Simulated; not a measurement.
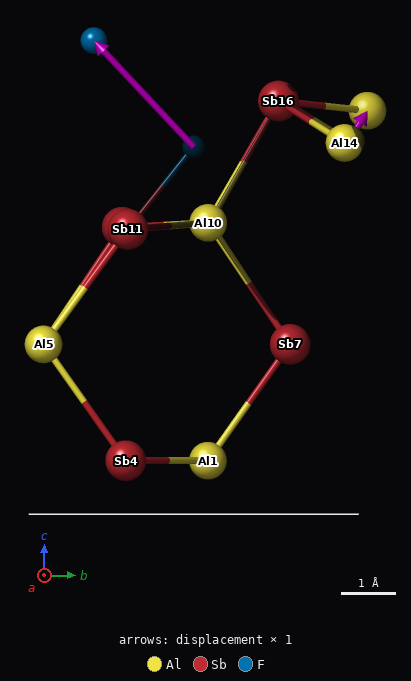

A constrained relaxation of a slab of composition Al8Sb8F (cut from the F-43m phase). The starting structure is drawn faded, the final one solid; purple arrows show the displacements, at their true length.

A ball-and-stick model of the cell of the calculation, outlined in the plane, without the vacuum (origin shifted), seen along the a axis.

Case: F put at a hollow Sb-Al-Sb site. The slab is the (1 1 0) face of AlSb with F on it. 8 atoms are held fixed.

Theory: DFT PBEsol, scalar-relativistic, plane waves, PAW. (plane-wave cutoff 420 eV; k-point mesh 3 × 5 × 1; occupations gaussian; smearing width 0.05 eV; collinear spin; dipole correction; atoms relaxed in a fixed cell; force threshold 0.03 eV/Å; at most 70 steps)

Q: Atoms of which element are displaced furthest, and by how much?

A: Fluorine: up to 2.73 Å, against 0.67 Å for aluminium.

Q: Describe the change and its energy.

A: The largest move is that of the F atom, 2.73 Å at 43° to the normal (+c side). By element the largest moves are F 2.73 Å, Al 0.67 Å, Sb 0.12 Å. The lattice vectors keep their values. Near-neighbour distances that change, for instance: Al–F 3.256 → 1.671 Å, F–Sb 1.961 → 3.534 Å, Al–Sb 2.644 → 2.731 Å, Al–Sb 2.617 → 2.685 Å. New near contacts form: Al–F (3.26 → 1.67 Å). Near contacts open: F–Sb (1.96 → 3.53 Å). Bond angles that change, for instance: Al–Sb–Al 92.6° → 110.5°, Al–Sb–Al 88.8° → 104.0°, Sb–Al–Sb 124.3° → 114.2°. Over 17 geometry steps the energy falls by 2.860 eV per cell of the calculation. The largest force component left free by the constraints goes from 2.6 to 0.017 eV/Å. The program noted that the starting moments weren't kept. The run may lie on a higher electronic state than the lowest, so the end point isn't shown to be the ground-state structure. Cost: 32 min on 4 threads of Intel(R) Xeon(R) Platinum 8259CL CPU @ 2.50GHz (Skylake/Cascade Lake), with other jobs on the host, peak memory 3.4 GiB.

Limits of the set-up: the periodic images lie only 6.2 Å apart, so the values are limited by the cell's size.
